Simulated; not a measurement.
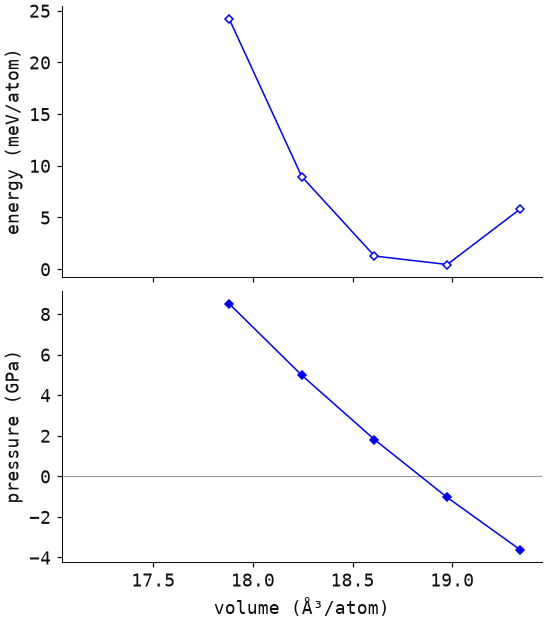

The picture above shows the energy and pressure against volume for WS₂, space group P6_3/mmc (No. 194).

Cell as given: a = 3.180 Å, b = 3.180 Å, c = 12.500 Å, α = 90.00°, β = 90.00°, γ = 120.00°; 6 atoms.

How it was computed, with an electronic-structure code: plane-wave DFT, no spin polarisation; energies at scaled volumes of the given cell, shape and fractions fixed, counted from the fit's minimum, third-order Birch-Murnaghan fit. Level: RPBE.

k mesh 10×10×3; occupations Fermi–Dirac; smearing width 0.05 eV; potentials built-in PAW; wave cutoff 420 eV; density cutoff 1680 eV.

The points at volume 17.15 Å³/atom and 17.52 Å³/atom are left out of the plot. What values does the calculation give there?

```csv
volume (Å³/atom),energy (meV/atom),pressure (GPa)
17.15,81.13,16.76
17.52,47.99,12.42
```

Note: the functional was run on potentials made for another functional; the atomic fractions, and in a volume scan the shape, are frozen while scaling, which makes layered, chain and framework solids too stiff.

The RPBE equation of state behind this (6 atoms in its input) took 20 s of wall time on 2 threads of Arm Neoverse V2. The host was shared, and the program was a development build.
